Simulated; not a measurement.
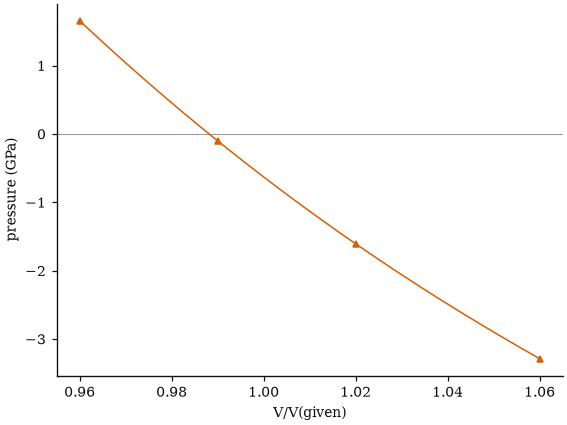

The picture above shows the pressure against V/V(given).

Computed with an electronic-structure code: periodic Kohn-Sham DFT of a crystal at fixed atoms, scaled to the stated factor times the given cell; pressure positive in compression, energy less spherical unpolarised free atoms. Level: PBE.

> For which of these solids was it computed?
A. MgB₂, P6/mmm (No. 191), 9.7 Å³/atom
B. Mg₂Si, Fm-3m (No. 225), 21.7 Å³/atom
C. HfO₂, Fm-3m (No. 225), 11.2 Å³/atom

B, Mg₂Si: pressure from −3.287 GPa to 1.656 GPa. The others give: MgB₂, pressure from −8.8 GPa to 5.5 GPa; HfO₂, pressure from −11.0 GPa to 14.2 GPa.

For HfO₂, limits of the calculation: no spin-orbit coupling on heavy atoms.

For Mg₂Si, limits of the calculation: small gap, it may come from the mesh.

For MgB₂, limits of the calculation: no gap: field gradients move with the k mesh; the atomic fractions, and in a volume scan the shape, are frozen while scaling, which makes layered, chain and framework solids too stiff.

Timing: 13 timed runs behind this (inputs of 3 atoms) took 1.5 to 12 s of wall time each (median 1.8 s), on one thread of Intel Xeon 6975P-C (Granite Rapids). The hosts were shared with other jobs. The program was a development build.
